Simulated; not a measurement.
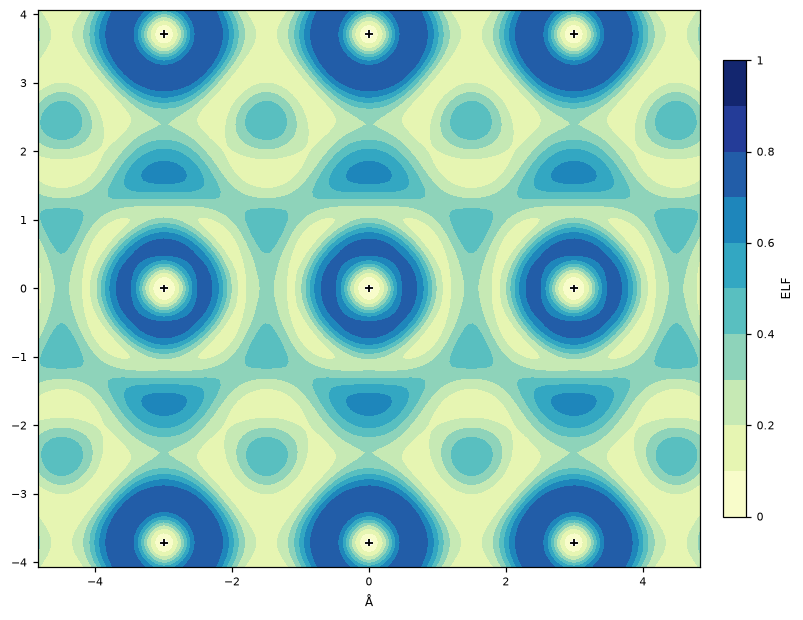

The ELF on a plane through atoms (crosses mark nuclei in the plane).

The calculation used an electronic-structure code, Kohn-Sham DFT of a periodic cell, PBEsol, built-in PAW.

Candidates:
A. SiNi3, a = 3.54 Å, b = 3.54 Å, c = 3.54 Å, α = 90.00°, β = 90.00°, γ = 90.00°. Space group Pm-3m; computed pressure about −14 GPa in this cell.
B. WS2, a = 3.18 Å, b = 3.18 Å, c = 16.95 Å, α = 90.00°, β = 90.00°, γ = 120.00°. Space group P-6m2; a cell that goes back to a database of computed crystals (as listed there, or changed since), not necessarily the ambient phase.
C. Ta3N, a = 2.99 Å, b = 2.99 Å, c = 7.42 Å, α = 90.00°, β = 90.00°, γ = 120.00°. Space group P-3m1; a cell that goes back to a database of computed crystals (as listed there, or changed since), not necessarily the ambient phase; computed pressure about 2 GPa in this cell.

**Which system is this?**

Candidate C: Ta3N on the (100) plane of the conventional cell, which holds Ta and N. Ta–Ta (2.99 Å): the ELF is about 0.30 at the midpoint.

Wall-clock times: PBEsol single point (2 runs, 4 atoms), 2 to 3.9 s each on 1 to 2 threads; PBEsol band structure (3 atoms), 20 s on 2 threads. They ran on Arm Neoverse V2 or Intel Xeon at 2.3 GHz. This isn't a like-for-like benchmark. The hosts were shared, so the times are rough. The program was a development build.
